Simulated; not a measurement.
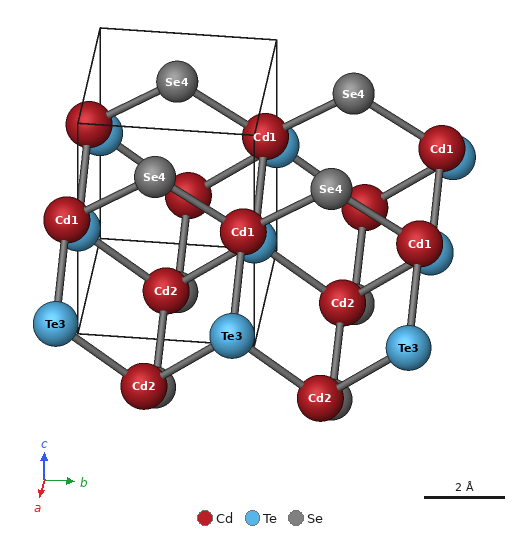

This is solid Cd2TeSe (built on the database structure type) at its r2SCAN-relaxed geometry. Style: ball-and-stick. Shown: the cell of the calculation, repeated 2 × 2 × 1 with one cell outlined, from a free direction.

Method: DFT, HSE06, plane waves, PAW. Set-up: plane-wave cutoff 420 eV; k-point mesh 4 × 4 × 4; occupations fixed; no spin polarisation.

The variant: The cell is strained by −5.5 % along c and +3.6 % across it (volume +1.5 %). The atoms and the free axis were relaxed with r2SCAN under that strain, and this is a single point on that geometry.

Input file:
```yaml
crystal:
  lattice:
    - [4.6597373391, 0.0, 0.0]
    - [0.0, 4.6597373391, 0.0]
    - [0.0, 0.0, 5.9749133094]
  atoms:
    - { symbol: Cd, position: [0.5, 0.0, 0.769169385] }
    - { symbol: Cd, position: [0.0, 0.5, 0.230830615] }
    - { symbol: Te, position: [0.0, 0.0, 0.5] }
    - { symbol: Se, position: [0.5, 0.5, 0.0] }
kpoints:
  mp_grid: { grid: [4, 4, 4] }
  band_path:
    path:
      - [0.0, 0.0, 0.0]
      - [0.0, 0.5, 0.0]
      - [0.5, 0.5, 0.0]
      - [0.0, 0.0, 0.5]
      - [0.0, 0.5, 0.5]
      - [0.5, 0.5, 0.5]
    npoints: 1
hamiltonian:
  xc: hse06
scf:
  occupations: { method: fixed }
  n_extra_bands: 5
output:
  forces: true
  stress: true
  eigenvalues: true
```

Run as
```bash
dft run input.yaml --threads 4 --pin off --max-ram 4608MiB --backend cpu --events-out ev --progress --plain --runs-dir out
```

**What does the calculation give for the changed structure?**

It costs 8.9 meV per atom. Pressure: 0.2 GPa before, −0.7 GPa after. The principal stresses (compression positive) are 0.3 GPa along c and −1.1 GPa across it. The largest forces, 0.023 eV/Å, act on Cd1 and Cd2. The band gap goes from 1.32 to 1.19 eV. Some distances before and after: Cd–Se 2.685 → 2.707 Å, Cd–Te 2.815 → 2.831 Å. The space group stays P-4m2 (No. 115).

The changed structure in the same view:

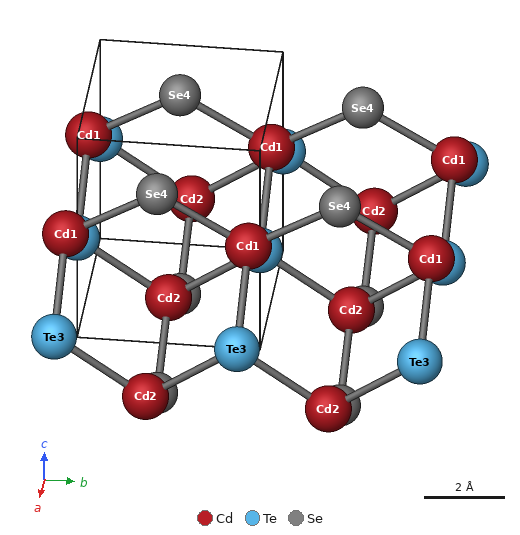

Cost: of two timed runs behind this (HSE06 single point; inputs of 4 atoms), the shorter took 1.7 min of wall time and the longer 2 min, on 4 threads of Intel Xeon Platinum 8259CL (Skylake/Cascade Lake). The hosts were shared, so the times are rough. The program was a development build.
